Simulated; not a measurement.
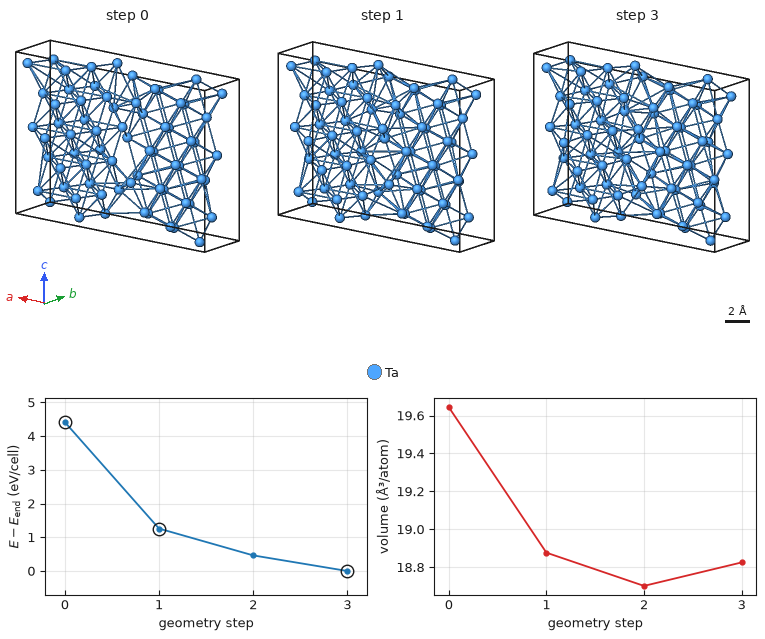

Frames of a relaxation of an interface cell of composition Ta, marked on the history of the run. The picture is a ball-and-stick view of the conventional cell (2 times the calculation's cell) (origin shifted), seen from a free direction. Lengths and directions refer to the drawn axes.

Case: symmetric tilt boundary Sigma 9 (2 2 1), mirror on the next plane, shift [0.5, 0].

The calculation used DFT PBE, scalar-relativistic, plane waves, PAW. Set-up: plane-wave cutoff 420 eV; k-point mesh 8 × 8 × 2; occupations gaussian; smearing width 0.1 eV; no spin polarisation; cell relaxed at fixed a, b, alpha, beta, gamma; force threshold 0.02 eV/Å; at most 60 steps.

Question: What happens along the run?

Answer: The run was cut off at its time limit before the relaxation converged, so the last structure is only a point on the way. The energy falls by 4.417 eV per cell of the calculation in 3 geometry steps. Largest force component: 3.3 eV/Å at the start, 0.6 eV/Å at the end. The pressure goes from −1.70 to 1.39 GPa. The largest moves relative to the cell, 0.45 Å, are those of Ta atoms. The drawn cell changes as follows: a 20.213 → 19.371 Å (−4.2 %), b unchanged at 4.693 Å, c unchanged at 14.080 Å; the volume changes by −4.2 %. Among the contacts that change: Ta–Ta 3.492 → 2.822 Å, Ta–Ta 4.195 → 3.551 Å, Ta–Ta 4.181 → 3.577 Å, Ta–Ta 4.324 → 3.785 Å. New near contacts form: Ta–Ta (3.49 → 2.82 Å). The run took 13 min on 4 threads of Intel(R) Xeon(R) 6975P-C (Granite Rapids), with other jobs on the host, peak memory 6.6 GiB. From step 0 to 1: Ta atoms move most (0.19 Å), volume −3.9 %, energy −3.158 eV per cell of the calculation. From step 1 to 3: Ta atoms move most (0.32 Å), volume −0.3 %, energy −1.259 eV per cell of the calculation.

```csv
step,"E − E(0), meV/atom","largest force component, eV/Å","pressure, GPa","volume, Å³/atom"
0,0.00,3.2904,-1.70,19.644
1,-92.87,1.4746,2.44,18.877
2,-116.29,1.1618,2.63,18.702
3,-129.91,0.6022,1.39,18.825
```
